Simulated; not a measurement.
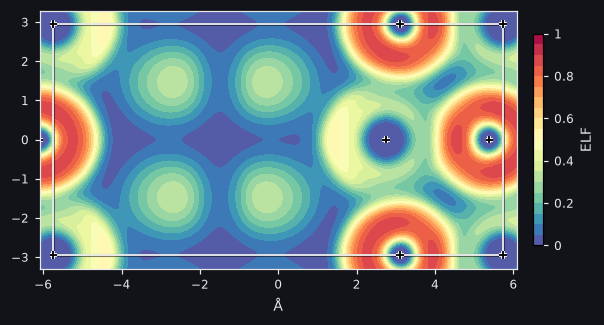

The electron localisation function on a plane through atoms (crosses mark nuclei in the plane).

These are results of Kohn-Sham DFT of a periodic cell, PBE, built-in PAW, not measurements.

Candidates:
A. CdTe, a = 6.41 Å, b = 6.41 Å, c = 6.41 Å, α = 90.00°, β = 90.00°, γ = 90.00°. Space group F-43m; computed pressure about 4 GPa in this cell.
B. HfS2, a = 3.64 Å, b = 3.64 Å, c = 6.06 Å, α = 90.00°, β = 90.00°, γ = 120.00°. Space group P-3m1; a structure from a database of computed crystals, not necessarily the ambient phase.
C. SnS, a = 4.15 Å, b = 11.48 Å, c = 4.18 Å, α = 90.00°, β = 90.00°, γ = 90.00°. Space group Cmcm; not relaxed (largest force 0.4 eV/Å).

Q: Which candidate gave the map?

A: Candidate C: SnS on the (101) plane of the conventional cell, which holds Sn and S. Sn–S (2.63 Å): the ELF peaks at about 0.85 in the valence shell of S, 0.9 Å from its nucleus, and is about 0.50 at the midpoint. Sn–S (2.96 Å): the ELF peaks at about 0.85 in the valence shell of S, 0.8 Å from its nucleus, and drops to about 0.25 between the two atoms.

Wall time of the runs: PBE single point (2 runs, 2 to 3 atoms), 1.8 to 2.6 s each; PBE band structure (4 atoms), 10 s. They ran on 2 threads of Intel Xeon at 2.7 GHz. The times give a sense of scale, and aren't a controlled comparison. The hosts were shared, and the program was a development build.
